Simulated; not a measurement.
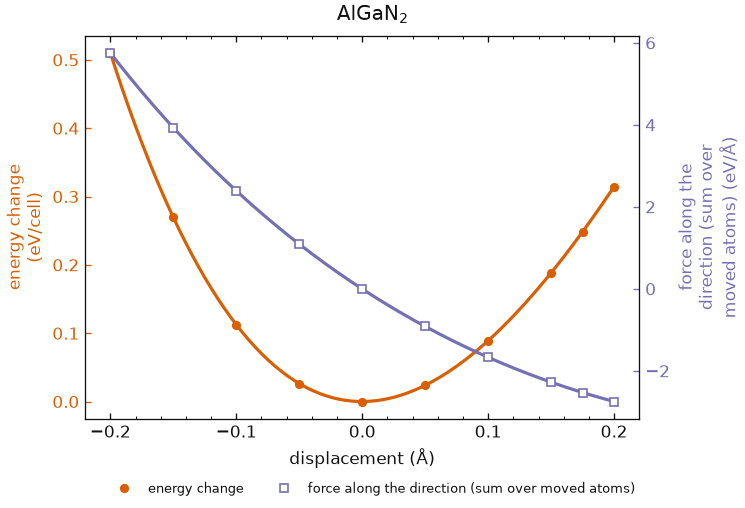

Plotted: energy change and force along the direction (sum over moved atoms) against displacement for AlGaN₂, space group P3m1 (No. 156).

The given structure:
```
CELL_PARAMETERS angstrom
3.14528 0.00000 0.00000
-1.57264 2.72389 0.00000
0.00000 0.00000 5.09689
ATOMIC_POSITIONS crystal
Al 0.00000 0.00000 0.99926
Ga 0.66667 0.33333 0.49717
N 0.66667 0.33333 0.11180
N 0.00000 0.00000 0.62816
```

Calculation: all atoms of one element of a crystal moved along a line, all else fixed, by plane-wave density functional theory with PAW datasets, free energies less that of the undisturbed cell; scalar-relativistic. Level: PBE, no spin polarisation.

- wave cutoff: 420 eV
- k mesh: 6×6×4
- occupations: Gaussian
- smearing width: 0.05 eV
- k shift: (0, 0, 0) (mesh steps)
- start: as given
- moved element: Ga
- direction: (0, 0, 1) (Cartesian unit vector)

**Does the undistorted structure sit at the bottom of the curve?**

Yes: the energy rises on both sides of the starting structure, which is therefore a minimum along this path.

**How does the force along the direction (sum over moved atoms) vary with displacement?**

It falls from 5.75 eV/Å at displacement −0.200 Å to −2.75 eV/Å at 0.200 Å, and changes sign near 0.000 Å.

Limits of the calculation: coarse k mesh; reference crystal is not relaxed.

The computed values:

```tsv
displacement (Å)	energy change (eV/cell)	force along the direction (sum over moved atoms) (eV/Å)
-0.200	0.5101	5.75
-0.150	0.2694	3.93
-0.100	0.1124	2.39
-0.050	0.0263	1.09
0.000	0.0000	0.00
0.050	0.0238	-0.92
0.100	0.0891	-1.67
0.150	0.1884	-2.28
0.175	0.2485	-2.53
0.200	0.3146	-2.75
```

Cost: 10 of the runs behind this (PBE single point; inputs of 4 atoms) needed 1.1 to 1.4 s of wall time each (median 1.1 s), on one thread of Intel Xeon 6975P-C (Granite Rapids). Launch command: `dft run input.yaml --threads 1 --pin off --max-ram 2560MiB --backend cpu --events-out ev --progress --plain --runs-dir out`. The hosts were shared with other jobs. The program was a development build.
